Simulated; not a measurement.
# In2Au: phonon calculation

In2Au (Fm-3m, 3 atoms in the cell), computed with DFT LDA, scalar-relativistic, plane waves, PAW, no spin polarisation.

The structure derives from an entry of the Crystallography Open Database. It belongs to a series of runs on one base structure; here: zone-centre phonons at 2 GPa. Figures and captions count atoms from 1; the log counts them from 0 in places.

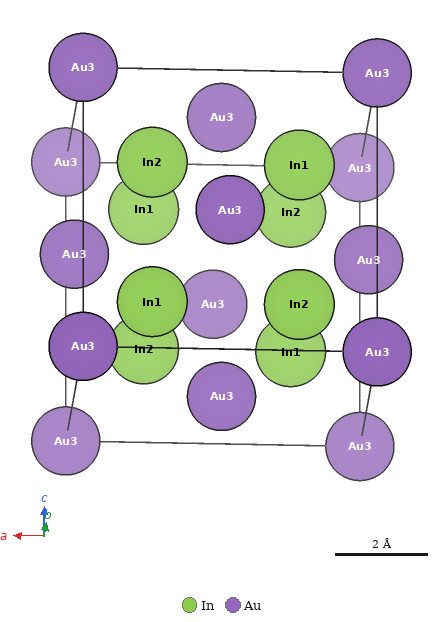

Fig. 1: The structure (spheres-only view of the cell 4 times as large as that of the calculation, set on its symmetry axes, seen at an oblique angle; atoms are numbered from 1 in the order of the input). An atom can appear more than once, as a periodic image.

Input:
```yaml
crystal:
  lattice:
    - [0.0, 3.2083442964, 3.2083442964]
    - [3.2083442964, 0.0, 3.2083442964]
    - [3.2083442964, 3.2083442964, 0.0]
  atoms:
    - { symbol: In, position: [0.25, 0.25, 0.25] }
    - { symbol: In, position: [0.75, 0.75, 0.75] }
    - { symbol: Au, position: [0.0, 0.0, 0.0] }
basis:
  ecutwfc: 420
kpoints:
  mp_grid: { grid: [12, 12, 12] }
hamiltonian:
  xc: lda
scf:
  occupations: { method: fermi_dirac, width: 0.15 }
output:
  eigenvalues: true
phonons:
  method: dfpt
  eigenvectors: true
```

Command:
```bash
dft run input.yaml --threads 1 --pin off --max-ram 3072MiB --backend cpu --events-out ev --progress --plain --runs-dir out
```

Log:
```
band count auto-derived: 28 (N_el = 45.0; filled up to band 23; 27 by the electrons, moments and atoms)
zone centre: on kpoints.mp_grid the ground state, and the responses unless they are solved on pairs of k-points, stand on 163 of the mesh's 1728 k-points, reduced under 8 symmetry operations, with k and −k counted as one. Each operation leaves every solved displacement unchanged or reverses it
Engine: dft, aarch64-unknown-linux-gnu
Pseudopotentials: kind: paw
Pseudopotential: In, paw, valence charge 13, recommended cutoff 420 eV (normal), In.paw
Pseudopotential: Au, paw, valence charge 19, recommended cutoff 420 eV (normal), Au.paw
Functional definition: SPW92
  exchange = slater_x
  correlation = pw_c
Crystal: 3 atoms, lattice volume = 66.050 Å³
Basis set: ecut = 420 eV, 1243 PW (Γ), exchange–correlation on 64×64×64 points (8 copies of the dense FFT grid, shifted against one another)
Bands: 28, of which v1, the nominal top of the filled ones, is band 23 counted from 1 (22 counted from 0)
Symmetry: 48 space group operations
k-points: 163 of 1728 (irreducible under 8 space group operations, time reversal used)
Non-local potential: In, projectors of the file, l = 0: 2, l = 1: 2, l = 2: 2, l = 3: 2
Non-local potential: Au, projectors of the file, l = 0: 3, l = 1: 2, l = 2: 2, l = 3: 1
PAW form: soft (Blöchl's): semilocal exchange-correlation on the pseudo side does not see the compensation charge
PAW frozen core: In, regenerated for the run's functional, and the local potential with it (the file was generated under x = pbe(κ = 0.804, μ = 0.2195149727645171), c = pbe(β = 0.06672455060314922))
PAW frozen core: Au, regenerated for the run's functional, and the local potential with it (the file was generated under x = pbe(κ = 0.804, μ = 0.2195149727645171), c = pbe(β = 0.06672455060314922))
PAW one-centre angular grid: In, 590 points (default); XC on 64 Gauss nodes
PAW one-centre angular grid: Au, 590 points (default); XC on 64 Gauss nodes
Initial density: superposition of atomic densities (neutral atoms: chi_scale 0, normalization atom), corrected by the library's trained network
Initial wavefunctions: pseudopotential atomic-orbital guess
Functional: x = slater, c = lda
SCF iter   1: F=—  HF=-23780.133899 eV  |F-HF|=—  |Δ(HF+E_count)|=         —  Δρ=8.01e-3  dr2=2.40e-2  ethr=1.77e-3  ⟨swp⟩=5.8  Hψ=18263  notcnv=0
preconditioner: auto → Kerker (q_TF=auto, 2.559 Å⁻¹)  [metal: Δε(μ)=0.049 eV  Ē_g=14.613 eV  σ=0.150 eV  W_gap=0.08  n_scr=14 (ndim 8)  ℏωp=27.8 eV  f_vac=0.042  D(μ)=1.03/eV (n_scr^D=0)]
SCF iter   2: F=—  HF=-23780.128228 eV  |F-HF|=—  |Δ(HF+E_count)|=   5.67e-3  Δρ=3.61e-3  dr2=4.58e-3  ethr=5.34e-5  ⟨swp⟩=2.5  Hψ=8714  notcnv=0
SCF iter   3: F=—  HF=-23780.126919 eV  |F-HF|=—  |Δ(HF+E_count)|=   1.31e-3  Δρ=7.00e-4  dr2=3.01e-4  ethr=1.02e-5  ⟨swp⟩=2.0  Hψ=6194  notcnv=0
SCF iter   4: F=—  HF=-23780.126893 eV  |F-HF|=—  |Δ(HF+E_count)|=   2.58e-5  Δρ=1.86e-4  dr2=2.89e-5  ethr=6.69e-7  ⟨swp⟩=2.0  Hψ=5899  notcnv=0
SCF iter   5: F=—  HF=-23780.126889 eV  |F-HF|=—  |Δ(HF+E_count)|=   3.49e-6  Δρ=7.90e-5  dr2=7.73e-6  ethr=6.43e-8  ⟨swp⟩=2.1  Hψ=7361  notcnv=0
SCF iter   6: F=—  HF=-23780.126890 eV  |F-HF|=—  |Δ(HF+E_count)|=   4.68e-7  Δρ=2.80e-5  dr2=1.17e-6  ethr=1.72e-8  ⟨swp⟩=3.0  Hψ=7694  notcnv=0
SCF iter   7: F=—  HF=-23780.126891 eV  |F-HF|=—  |Δ(HF+E_count)|=   1.59e-6  Δρ=1.17e-5  dr2=1.05e-7  ethr=2.61e-9  ⟨swp⟩=2.1  Hψ=6118  notcnv=0
SCF iter   8: F=—  HF=-23780.126891 eV  |F-HF|=—  |Δ(HF+E_count)|=   2.16e-8  Δρ=1.86e-6  dr2=2.32e-9  ethr=2.33e-10  ⟨swp⟩=2.0  Hψ=5837  notcnv=0
SCF iter   9: F=—  HF=-23780.126891 eV  |F-HF|=—  |Δ(HF+E_count)|=  3.27e-10  Δρ=2.55e-7  dr2=3.07e-11  ethr=5.15e-12  ⟨swp⟩=2.1  Hψ=6119  notcnv=0
SCF iter  10: F=-23780.126891 eV  HF=-23780.126891 eV  |F-HF|=7.28e-12  |Δ(HF+E_count)|=  1.82e-11  Δρ=7.45e-8  dr2=2.29e-12  ethr=1.00e-12  ⟨swp⟩=5.5  Hψ=19686  notcnv=0
SCF 1 converged in 10 iterations: F = -23780.126891 eV  dr2 = 2.29e-12
  greatest PAW one-centre occupation: 1.003 electrons in one spin orbital (limit 2), on the Au atom at site 2 (counted from 0), in its partial waves of l = 0
```

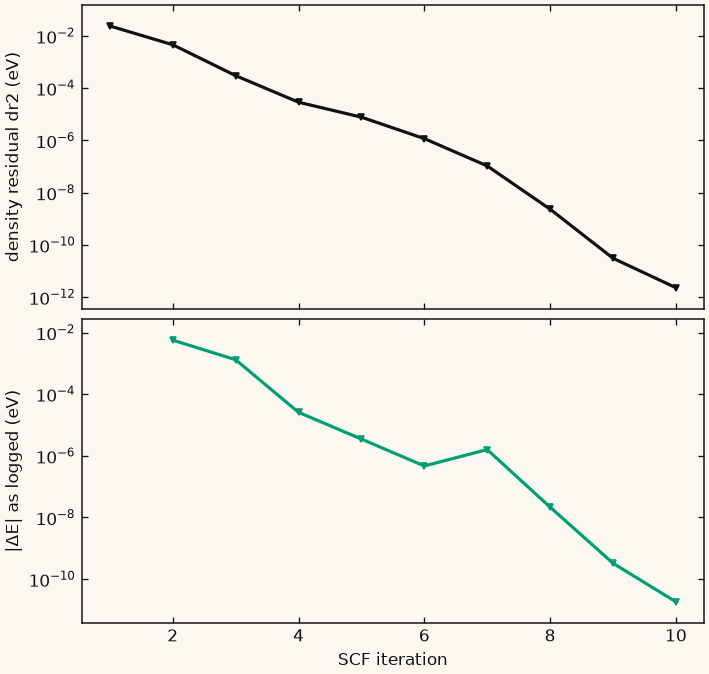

Fig. 2: Convergence of the self-consistent field: density residual dr2 and size of the energy change against the SCF iteration. The residual falls at every step.

```
DFPT response loops at Γ: preconditioner auto → Kerker (q_TF=auto, 2.559 Å⁻¹) (partly filled bands, converged f_vac=0.039); β = 1.00, the filter's whole step (`scf.mixing.beta` (0.50) is not read by the response loops under this deck's `scf.mixing.preconditioner`; to damp them name `kerker` or `kerker_dos`, under which they read `scf.mixing.beta`, and type it under 1.00, their step now; both keys bind the ground state too); Broyden in place of MSR1
SCF converged after 10 iterations
Free energy (F): -23780.126891 eV
Harris-Foulkes:  -23780.126891 eV  (|F-HF|=7.28e-12)
Internal energy: -23780.052154 eV  (E = F + TS)
E sigma→0 (E₀):  -23780.089522 eV
Entropy (-TS):   -0.074738 eV (-24.913 meV/atom)
Fermi energy:    13.371940 eV
--- Per-component energies (eV) ---
  E_band       = -337.576383
  E_kinetic    = 1095.439827
  E_local      = -4575.895060  (includes V_loc(G=0)·N_el)
  E_nonlocal   = 818.246737
  E_hartree    = 1888.600486
  E_xc         = -656.625618
  E_vxc        = -480.904094  (∫ρ·V_xc dr)
  E_paw        = -17452.661499  (= ΣΔE_a)
  E_vpaw       = -971.666073  (= ΣTr[D̂ρ^β])
  E_aug_tail   = 0.001306  (compensation charges beyond the density's cutoff)
  E_ewald      = -4898.250123
  E_core_change = 1.091790  (= ΣΔE_core)
  E_smearing   = -0.074738  (= −TS)
  E_closure    = -0.000000  (closes the sum)
  Σ components = -23780.126891   (vs F -23780.126891, Δ=0.00e0)
--- Band table (eV; the first three rows and the last of 163) ---
  k-point 0: bands = ["-93.4034", "-44.7060", "-44.7060", "-44.7060", "-1.6105", "-1.6105", "-1.4374", "-1.4374", "-1.4374", "-1.1230", "-1.1230", "-1.1230", "-0.8929", "-0.8929", "2.9322", "7.4640", "7.4640", "7.4640", "8.4055", "8.4055", "13.6687", "16.5175", "16.5175", "16.5175", "17.1689", "17.1689", "17.1689", "17.6168"]
  k-point 1: bands = ["-93.4034", "-44.7060", "-44.7060", "-44.7060", "-1.5986", "-1.5986", "-1.4385", "-1.4319", "-1.4319", "-1.1279", "-1.1279", "-1.1244", "-0.9062", "-0.9062", "3.0190", "7.4016", "7.4897", "7.4897", "8.3948", "8.3948", "13.5355", "15.3964", "16.1025", "16.1025", "17.2317", "17.4958", "17.4958", "18.4459"]
  k-point 2: bands = ["-93.4034", "-44.7061", "-44.7060", "-44.7060", "-1.5639", "-1.5639", "-1.4381", "-1.4156", "-1.4156", "-1.1423", "-1.1423", "-1.1318", "-0.9447", "-0.9447", "3.2762", "7.2397", "7.5584", "7.5584", "8.3696", "8.3696", "12.6728", "14.7453", "15.5104", "15.5104", "17.3351", "17.6607", "17.6607", "18.3709"]
  k-point 162: bands = ["-93.4034", "-44.7062", "-44.7062", "-44.7060", "-1.4466", "-1.4466", "-1.4390", "-1.3639", "-1.2607", "-1.2607", "-1.2168", "-1.1497", "-1.0860", "-1.0860", "6.6432", "6.6432", "7.5931", "7.7414", "8.2262", "8.6298", "9.2890", "9.2890", "11.0783", "17.0988", "17.0988", "18.5277", "19.2103", "22.2368"]
--- Phonons (Γ-DFPT): 2 representative perturbations + reference, on 163 of 1728 k-points (Σ response iterations 6) ---
  k mesh reduced under 8 symmetry operations, with k and −k counted as one. Each operation leaves every solved displacement unchanged or reverses it
  ASR residual: 1.827e-4 → 0.000e0 eV/Å²; symmetrization residual: 4.777e-5 eV/Å²
  ASR residual per site (eV/Å²): 6.01e-6 6.01e-6 1.83e-4
  Γ frequencies (cm⁻¹): 0.00 0.00 0.00 126.62 126.62 126.62 133.88 133.88 133.88
  non-analytic LO–TO correction: not included (Born effective charges unavailable; polar crystals: no LO–TO splitting at Γ)
```

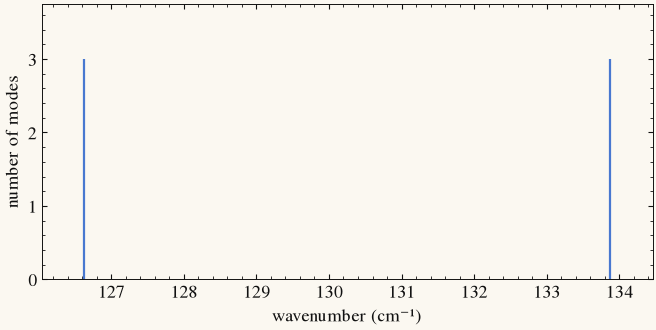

Fig. 3: Optical phonons at the zone centre (no LO–TO term); neighbouring modes closer than 3 cm⁻¹ are counted in one stick. 6 modes from 127 to 134 cm⁻¹, none imaginary.

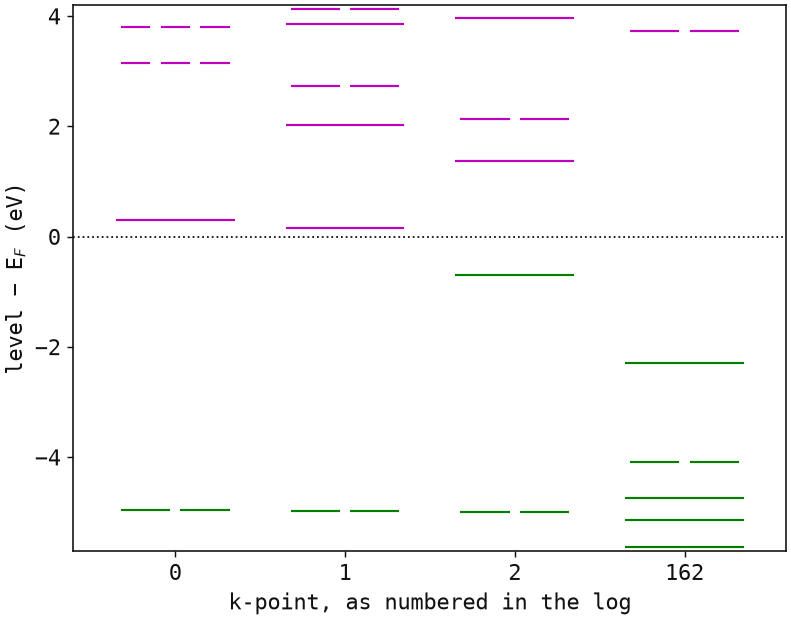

Fig. 4: Kohn–Sham levels near the Fermi level (dotted) at the few k-points that the log prints; levels within 0.02 eV of each other stand side by side. The system is metallic on the full mesh.

Results in brief:

```tsv
quantity	value
outcome	converged
space group (tolerance 0.01 Å)	Fm-3m (225)
electrons treated	45
free energy	−23780.1269 eV
Fermi energy	13.372 eV
gap on the k-point mesh	none (metallic)
hardware	1 thread of Arm Neoverse V2, 24 GiB of memory available, shared host
wall time	77 s
peak memory	1.1 GiB
```

Remarks:

Results are sensitive to the k-point mesh. Spin–orbit coupling is left out, which matters for Au.
